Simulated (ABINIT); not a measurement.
## SmSb: geometry relaxation (part 1 of 3)

- system: SmSb (Fm-3m, 2 atoms in the cell)
- method: Kohn-Sham DFT of a periodic cell, PBEsol, JTH PAW PBE v2.0, spin-polarised (ABINIT 10.8.3)

The structure derives from an entry of the Crystallography Open Database.

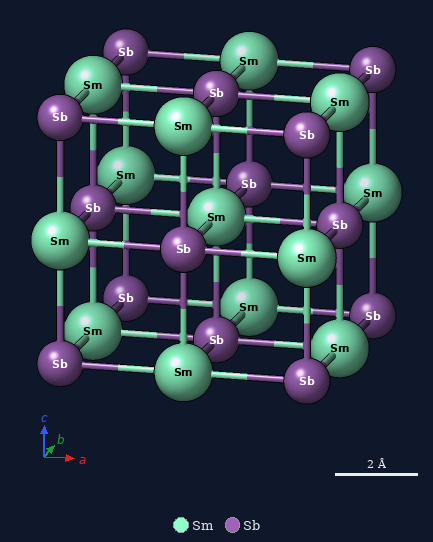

Fig. 1: The structure as given in the input (ball-and-stick view of the cell 4 times as large as that of the calculation, set on its symmetry axes, seen slightly off an axis). An atom can appear more than once, as a periodic image. Near neighbours in the periodic cell (some may lie outside the picture): Sm has 6 Sb at 3.13 Å; Sb has 6 Sm at 3.13 Å.

## Input
```
pp_dirpath "./"
pseudos "Sm.GGA_PBE-JTH.xml, Sb.GGA_PBE-JTH.xml"

acell 4.4321453045 4.4321453045 4.4321453045 Angstrom
rprim
     0.0000000000     0.7071067812     0.7071067812
     0.7071067812     0.0000000000     0.7071067812
     0.7071067812     0.7071067812     0.0000000000
ntypat 2
znucl 62 51
natom 2
typat 1 2
chkprim 0
chksymtnons 0
tolsym 1.0e-6
xred
            1/2            1/2            1/2
            0.0            0.0            0.0

ecut 20.0
pawecutdg 40.0
pawxcdev 0
ecutsm 0.5

kptopt 1
ngkpt 5 5 5
nshiftk 1
shiftk 0.0 0.0 0.0

ixc -116133

nband 24
occopt 3
tsmear 0.05 eV

nsppol 2
spinat
     0.0000000000     0.0000000000     5.0000000000
     0.0000000000     0.0000000000     0.0000000000

nstep 80
tolvrs 1.0e-10

iomode 3
prteig 0
prtebands 0
prtwf 0
prtden 0

ionmov 2
optcell 2
ntime 50
tolmxf 2.0e-5
dilatmx 1.08
```

Machine: 1 thread of Intel Xeon @ 2.50GHz (Skylake/Cascade Lake), 128 GiB of memory available, shared host.

Command:
```bash
abinit run.abi > log 2>&1
```

## Output
```
.Version 10.8.3 of ABINIT
 Symmetries : space group Fm -3 m (#225); Bravais cF (face-center cubic)
================================================================================
 Values of the parameters that define the memory need of the present run
     intxc =       0    ionmov =       2      iscf =      17    lmnmax =      32
     lnmax =       8     mgfft =      40  mpssoang =       4    mqgrid =    3001
     natom =       2  nloc_mem =       2    nspden =       2   nspinor =       1
    nsppol =       2      nsym =      48    n1xccc =       1    ntypat =       2
    occopt =       3   xclevel =       2
       mpw =        2251          nfft =       64000          nkpt =          10
 PAW method is used; the additional fine FFT grid is defined by:
   mgfftf=        54    nfftf =    157464
================================================================================
================================================================================

--------------------------------------------------------------------------------
------------- Echo of variables that govern the present computation ------------
--------------------------------------------------------------------------------
 -outvars: echo values of preprocessed input variables --------
            acell      8.3755407757E+00  8.3755407757E+00  8.3755407757E+00 Bohr
              amu      1.50360000E+02  1.21753000E+02
          chkprim           0
      chksymtnons           0
          dilatmx      1.08000000E+00
             ecut      2.00000000E+01 Hartree
           ecutsm      5.00000000E-01 Hartree
           ionmov           2
              ixc     -116133
         kptrlatt        5    0    0      0    5    0      0    0    5
          kptrlen      4.18777039E+01
            natom           2
            nband          24
            ngfft          40      40      40
          ngfftdg          54      54      54
             nkpt          10
           nspden           2
           nsppol           2
            nstep          80
             nsym          48
            ntime          50
           ntypat           2
           occopt           3
          optcell           2
        pawecutdg      4.00000000E+01 Hartree
         pawxcdev           0
           prtden           0
        prtebands           0
           prteig           0
            prtwf           0
            rprim      0.0000000000E+00  7.0710678120E-01  7.0710678120E-01
                       7.0710678120E-01  0.0000000000E+00  7.0710678120E-01
                       7.0710678120E-01  7.0710678120E-01  0.0000000000E+00
          spgroup         225
           spinat      0.0000000000E+00  0.0000000000E+00  5.0000000000E+00
                       0.0000000000E+00  0.0000000000E+00  0.0000000000E+00
           tolmxf      2.00000000E-05
           tolsym      1.00000000E-06
           tolvrs      1.00000000E-10
           tsmear      1.83746611E-03 Hartree
            typat      1  2
           useylm           1
           xangst      3.1340000001E+00  3.1340000001E+00  3.1340000001E+00
                       0.0000000000E+00  0.0000000000E+00  0.0000000000E+00
            xcart      5.9224016787E+00  5.9224016787E+00  5.9224016787E+00
                       0.0000000000E+00  0.0000000000E+00  0.0000000000E+00
             xred      5.0000000000E-01  5.0000000000E-01  5.0000000000E-01
                       0.0000000000E+00  0.0000000000E+00  0.0000000000E+00
            znucl       62.00000   51.00000

================================================================================

 chkinp: Checking input parameters for consistency.

================================================================================
== DATASET  1 ==================================================================

--- !DatasetInfo
iteration_state: {dtset: 1, }
dimensions: {natom: 2, nkpt: 10, mband: 24, nsppol: 2, nspinor: 1, nspden: 2, mpw: 2251, }
cutoff_energies: {ecut:  20.0, pawecutdg:  40.0, }
electrons: {nelect:   3.10000000E+01, charge:   0.00000000E+00, occopt:   3.00000000E+00, tsmear:   1.83746611E-03, }
meta: {optdriver: 0, ionmov: 2, optcell: 2, iscf: 17, paral_kgb: 0, }
...

 Real(R)+Recip(G) space primitive vectors, cartesian coordinates (Bohr,Bohr^-1):
 R(1)=  0.0000000  5.9224017  5.9224017  G(1)= -0.0844252  0.0844252  0.0844252
 R(2)=  5.9224017  0.0000000  5.9224017  G(2)=  0.0844252 -0.0844252  0.0844252
 R(3)=  5.9224017  5.9224017  0.0000000  G(3)=  0.0844252  0.0844252 -0.0844252
 Unit cell volume ucvol=  4.1545460E+02 bohr^3
 Angles (23,13,12)=  6.00000000E+01  6.00000000E+01  6.00000000E+01 degrees

 Coarse grid specifications (used for wave-functions):

 getcut: wavevector=  0.0000  0.0000  0.0000  ngfft=  40  40  40
         ecut(hartree)=     23.328   => boxcut(ratio)=   2.19656

 Fine grid specifications (used for densities):

 getcut: wavevector=  0.0000  0.0000  0.0000  ngfft=  54  54  54
         ecut(hartree)=     46.656   => boxcut(ratio)=   2.09754

--- Pseudopotential description ------------------------------------------------
- pspini: atom type   1  psp file is ./Sm.GGA_PBE-JTH.xml
 Pseudopotential format is: paw10
 basis_size (lnmax)=  8 (lmn_size= 32), orbitals=   0   0   1   1   2   2   3   3
 Spheres core radius: rc_sph= 2.50924314
 Shapefunction is SIN type: shapef(r)=[sin(pi*r/rshp)/(pi*r/rshp)]**2
 Radius for shape functions =  2.31750691
 Compensation charge density is not taken into account in XC energy/potential

- pspini: atom type   2  psp file is ./Sb.GGA_PBE-JTH.xml
 Pseudopotential format is: paw10
 basis_size (lnmax)=  6 (lmn_size= 18), orbitals=   0   0   1   1   2   2
 Spheres core radius: rc_sph= 2.40089151
 Shapefunction is BESSEL type: shapef(r,l)=aa(1,l)*jl(q(1,l)*r)+aa(2,l)*jl(q(2,l)*r)
 Radius for shape functions =  2.00542650
 Compensation charge density is not taken into account in XC energy/potential

   2.96643851E+03                                ecore*ucvol(ha*bohr**3)
--------------------------------------------------------------------------------

================================================================================

=== [ionmov= 2] Broyden-Fletcher-Goldfarb-Shanno method (forces)
================================================================================

--- Iteration: ( 1/50) Internal Cycle: (1/1)
--------------------------------------------------------------------------------

---SELF-CONSISTENT-FIELD CONVERGENCE--------------------------------------------

--- !BeginCycle
iteration_state: {dtset: 1, itime: 1, icycle: 1, }
solver: {iscf: 17, nstep: 80, nline: 4, wfoptalg: 10, }
tolerances: {tolvrs: 1.00E-10, }
...

     iter   Etot(hartree)      deltaE(h)  residm     nres2   difmagsph maxmagsph
 ETOT  1  -163.68399625501    -1.637E+02 3.682E+01 9.176E+02 5.857E-01 5.857E-01
 ETOT  2  -179.19999791433    -1.552E+01 9.855E-01 4.461E+03 5.836E-01 2.014E-01
 ETOT  3  -164.66642850879     1.453E+01 1.464E-01 9.088E+02 3.669E+00 3.671E+00
 ETOT  4  -164.63589574678     3.053E-02 3.059E-01 2.628E+01 2.688E-01 3.940E+00
 ETOT  5  -164.71849353700    -8.260E-02 2.421E-01 3.268E+02 2.457E+00 6.397E+00
 ETOT  6  -164.75050899706    -3.202E-02 2.104E-02 3.378E+02 1.227E-01 6.274E+00
 ETOT  7  -164.82322676546    -7.272E-02 5.209E-03 4.184E+02 7.216E-01 5.552E+00
 ETOT  8  -164.65343868527     1.698E-01 8.962E-02 7.832E+01 4.101E-01 5.962E+00
 ETOT  9  -164.64951659785     3.922E-03 3.617E-02 2.146E+01 5.454E-01 5.417E+00
 ETOT 10  -164.67456458530    -2.505E-02 2.856E-02 1.297E+01 6.438E-01 4.773E+00
 ETOT 11  -164.65561474448     1.895E-02 1.228E-02 3.801E+00 3.003E-01 5.074E+00
 ETOT 12  -164.65867385753    -3.059E-03 9.928E-04 3.813E+00 5.861E-02 5.015E+00
 ETOT 13  -164.65970490628    -1.031E-03 1.030E-03 2.382E+00 2.768E-02 5.043E+00
 ETOT 14  -164.66324704491    -3.542E-03 1.014E-03 3.436E+00 5.131E-02 4.991E+00
 ETOT 15  -164.66006668233     3.180E-03 8.839E-04 1.355E+00 1.053E-01 5.097E+00
 ETOT 16  -164.67383139683    -1.376E-02 1.542E-02 3.344E+01 1.115E+00 6.212E+00
 ETOT 17  -164.66168636085     1.215E-02 1.453E-02 4.288E-01 7.746E-01 5.437E+00
 ETOT 18  -164.66166994081     1.642E-05 4.003E-04 7.748E-02 2.553E-02 5.412E+00
 ETOT 19  -164.66169121505    -2.127E-05 1.814E-04 7.662E-02 8.133E-02 5.330E+00
 ETOT 20  -164.66168563563     5.579E-06 4.901E-04 3.532E-02 1.295E-02 5.343E+00
 ETOT 21  -164.66167777166     7.864E-06 5.753E-05 4.534E-04 2.959E-02 5.373E+00
 ETOT 22  -164.66167877008    -9.984E-07 1.457E-04 9.529E-04 2.505E-03 5.375E+00
 ETOT 23  -164.66167850903     2.611E-07 3.662E-05 2.452E-04 1.441E-03 5.374E+00
 ETOT 24  -164.66167834961     1.594E-07 1.329E-04 1.803E-04 1.693E-04 5.374E+00
 ETOT 25  -164.66167821164     1.380E-07 2.417E-05 1.575E-05 2.541E-03 5.371E+00
 ETOT 26  -164.66167820920     2.446E-09 9.753E-05 1.286E-06 4.451E-04 5.372E+00
 ETOT 27  -164.66167820921    -1.538E-11 1.465E-05 3.733E-07 5.632E-05 5.372E+00
 ETOT 28  -164.66167820903     1.839E-10 6.179E-05 8.294E-08 1.368E-04 5.372E+00
 ETOT 29  -164.66167820901     1.521E-11 8.576E-06 2.660E-09 4.425E-05 5.372E+00
 ETOT 30  -164.66167820902    -4.661E-12 3.699E-05 3.502E-09 3.906E-06 5.372E+00
 ETOT 31  -164.66167820901     2.984E-12 4.874E-06 7.500E-10 1.295E-05 5.372E+00
 ETOT 32  -164.66167820902    -3.268E-12 2.135E-05 1.422E-10 2.188E-06 5.372E+00
 ETOT 33  -164.66167820901     2.103E-12 2.722E-06 2.901E-12 1.777E-06 5.372E+00

 At SCF step   33       nres2   =  2.90E-12 < tolvrs=  1.00E-10 =>converged.

 Cartesian components of stress tensor (hartree/bohr^3)
  sigma(1 1)= -2.36654651E-05  sigma(3 2)=  0.00000000E+00
  sigma(2 2)= -2.36654651E-05  sigma(3 1)=  0.00000000E+00
  sigma(3 3)= -2.36654651E-05  sigma(2 1)=  0.00000000E+00

--- !ResultsGS
iteration_state: {dtset: 1, itime: 1, icycle: 1, }
comment   : Summary of ground state results
lattice_vectors:
- [  0.0000000,   5.9224017,   5.9224017, ]
- [  5.9224017,   0.0000000,   5.9224017, ]
- [  5.9224017,   5.9224017,   0.0000000, ]
lattice_lengths: [   8.37554,    8.37554,    8.37554, ]
lattice_angles: [ 60.000,  60.000,  60.000, ] # degrees, (23, 13, 12)
lattice_volume:   4.1545460E+02
convergence: {deltae:  2.103E-12, res2:  2.901E-12, residm:  2.722E-06, diffor: null, }
etotal    :  -1.64661678E+02
entropy   :   0.00000000E+00
fermie    :   1.62026811E-01
cartesian_stress_tensor: # hartree/bohr^3
- [ -2.36654651E-05,   0.00000000E+00,   0.00000000E+00, ]
- [  0.00000000E+00,  -2.36654651E-05,   0.00000000E+00, ]
- [  0.00000000E+00,   0.00000000E+00,  -2.36654651E-05, ]
pressure_GPa:   6.9626E-01
xred      :
- [  5.0000E-01,   5.0000E-01,   5.0000E-01, Sm]
- [  0.0000E+00,   0.0000E+00,   0.0000E+00, Sb]
cartesian_forces: # hartree/bohr
- [ -0.00000000E+00,  -0.00000000E+00,  -0.00000000E+00, ]
- [ -0.00000000E+00,  -0.00000000E+00,  -0.00000000E+00, ]
force_length_stats: {min:   0.00000000E+00, max:   0.00000000E+00, mean:   0.00000000E+00, }
...

 Integrated electronic and magnetization densities in atomic spheres:
 ------------------------------------------------------------------------------------------------------------
 Radius=ratsph(iatom), smearing ratsm=  0.0000. Diff(up-dn)=approximate z local magnetic moment.
    Atom    Radius    up_density   dn_density  Total(up+dn)  Diff(up-dn)
    1 Sm   2.50924     9.396507     4.024705     13.421212     5.371802
    2 Sb   2.40089     6.250492     6.331386     12.581878    -0.080894
 ------------------------------------------------------------------------------------------------------------
  Sum:                15.646999    10.356091     26.003090     5.290908
 Total magnetization (from the atomic spheres):                5.290908
 Total magnetization (exact up - dn):                          5.370954

---OUTPUT-----------------------------------------------------------------------

 Cartesian coordinates (xcart) [bohr]
  5.92240167873802E+00  5.92240167873802E+00  5.92240167873802E+00
  0.00000000000000E+00  0.00000000000000E+00  0.00000000000000E+00
 Reduced coordinates (xred)
  5.00000000000000E-01  5.00000000000000E-01  5.00000000000000E-01
  0.00000000000000E+00  0.00000000000000E+00  0.00000000000000E+00
 Cartesian forces (fcart) [Ha/bohr]; max,rms= 0.00000E+00 0.00000E+00 (free atoms)
 -0.00000000000000E+00 -0.00000000000000E+00 -0.00000000000000E+00
 -0.00000000000000E+00 -0.00000000000000E+00 -0.00000000000000E+00
 Gradient of E wrt nuclear positions in reduced coordinates (gred)
  0.00000000000000E+00  0.00000000000000E+00  0.00000000000000E+00
  0.00000000000000E+00  0.00000000000000E+00  0.00000000000000E+00
 Scale of Primitive Cell (acell) [bohr]
  8.37554077573315E+00  8.37554077573315E+00  8.37554077573315E+00
 Real space primitive translations (rprimd) [bohr]
  0.00000000000000E+00  5.92240167873802E+00  5.92240167873802E+00
  5.92240167873802E+00  0.00000000000000E+00  5.92240167873802E+00
  5.92240167873802E+00  5.92240167873802E+00  0.00000000000000E+00
 Unitary Cell Volume (ucvol) [Bohr^3]=  4.15454602071569E+02
 Angles (23,13,12)= [degrees]
  6.00000000000000E+01  6.00000000000000E+01  6.00000000000000E+01
 Lengths [Bohr]
  8.37554077589249E+00  8.37554077589249E+00  8.37554077589249E+00
 Stress tensor in cartesian coordinates (strten) [Ha/bohr^3]
 -2.36654651242924E-05  0.00000000000000E+00  0.00000000000000E+00
  0.00000000000000E+00 -2.36654651242819E-05  0.00000000000000E+00
  0.00000000000000E+00  0.00000000000000E+00 -2.36654651242750E-05
 Total energy (etotal) [Ha]= -1.64661678209015E+02

--- Iteration: ( 2/50) Internal Cycle: (1/1)
--------------------------------------------------------------------------------

---SELF-CONSISTENT-FIELD CONVERGENCE--------------------------------------------

--- !BeginCycle
iteration_state: {dtset: 1, itime: 2, icycle: 1, }
solver: {iscf: 17, nstep: 80, nline: 4, wfoptalg: 10, }
tolerances: {tolvrs: 1.00E-10, }
...

     iter   Etot(hartree)      deltaE(h)  residm     nres2   difmagsph maxmagsph
 ETOT  1  -164.66193759681    -1.647E+02 1.682E-05 3.529E-01 5.292E+00 5.292E+00
 ETOT  2  -164.67392974947    -1.199E-02 8.087E-05 3.028E+01 9.364E-01 6.228E+00
 ETOT  3  -164.66157438469     1.236E-02 7.331E-03 2.206E-02 8.768E-01 5.352E+00
 ETOT  4  -164.66172045906    -1.461E-04 2.908E-04 3.444E-02 6.331E-03 5.345E+00
 ETOT  5  -164.66169820416     2.225E-05 9.672E-06 7.188E-04 2.544E-02 5.371E+00
 ETOT  6  -164.66169797374     2.304E-07 3.593E-06 4.317E-04 4.918E-03 5.376E+00
 ETOT  7  -164.66169797503    -1.295E-09 1.512E-06 8.562E-04 1.668E-03 5.377E+00
 ETOT  8  -164.66169759228     3.828E-07 2.445E-06 9.140E-05 2.957E-03 5.374E+00
 ETOT  9  -164.66169756582     2.646E-08 1.352E-06 2.093E-05 2.078E-03 5.372E+00
 ETOT 10  -164.66169755815     7.671E-09 1.374E-06 1.674E-07 6.385E-04 5.373E+00
 ETOT 11  -164.66169755925    -1.097E-09 1.350E-06 9.438E-08 1.649E-05 5.373E+00
 ETOT 12  -164.66169755940    -1.536E-10 1.354E-06 5.607E-08 6.898E-05 5.373E+00
 ETOT 13  -164.66169755941    -9.067E-12 1.311E-06 8.874E-09 2.214E-05 5.373E+00
 ETOT 14  -164.66169755941    -5.485E-12 1.315E-06 1.743E-09 2.064E-05 5.373E+00
 ETOT 15  -164.66169755942    -1.421E-12 1.268E-06 2.368E-11 6.175E-06 5.373E+00

 At SCF step   15       nres2   =  2.37E-11 < tolvrs=  1.00E-10 =>converged.

 Cartesian components of stress tensor (hartree/bohr^3)
  sigma(1 1)= -2.00485438E-05  sigma(3 2)=  0.00000000E+00
  sigma(2 2)= -2.00485438E-05  sigma(3 1)=  0.00000000E+00
  sigma(3 3)= -2.00485438E-05  sigma(2 1)=  0.00000000E+00

--- !ResultsGS
iteration_state: {dtset: 1, itime: 2, icycle: 1, }
comment   : Summary of ground state results
lattice_vectors:
- [  0.0000000,   5.9266064,   5.9266064, ]
- [  5.9266064,   0.0000000,   5.9266064, ]
- [  5.9266064,   5.9266064,   0.0000000, ]
lattice_lengths: [   8.38149,    8.38149,    8.38149, ]
lattice_angles: [ 60.000,  60.000,  60.000, ] # degrees, (23, 13, 12)
lattice_volume:   4.1634010E+02
convergence: {deltae: -1.421E-12, res2:  2.368E-11, residm:  1.268E-06, diffor: null, }
etotal    :  -1.64661698E+02
entropy   :   0.00000000E+00
fermie    :   1.61396920E-01
cartesian_stress_tensor: # hartree/bohr^3
- [ -2.00485438E-05,   0.00000000E+00,   0.00000000E+00, ]
- [  0.00000000E+00,  -2.00485438E-05,   0.00000000E+00, ]
- [  0.00000000E+00,   0.00000000E+00,  -2.00485438E-05, ]
pressure_GPa:   5.8985E-01
xred      :
- [  5.0000E-01,   5.0000E-01,   5.0000E-01, Sm]
- [  0.0000E+00,   0.0000E+00,   0.0000E+00, Sb]
cartesian_forces: # hartree/bohr
- [ -0.00000000E+00,  -0.00000000E+00,  -0.00000000E+00, ]
- [ -0.00000000E+00,  -0.00000000E+00,  -0.00000000E+00, ]
force_length_stats: {min:   0.00000000E+00, max:   0.00000000E+00, mean:   0.00000000E+00, }
...

 Integrated electronic and magnetization densities in atomic spheres:
```

The PBEsol cell relaxation behind this (2 atoms in its input) needed 7.9 min on one thread of Intel Xeon Platinum 8259CL (Skylake/Cascade Lake). The machine was shared, so the time is rough.
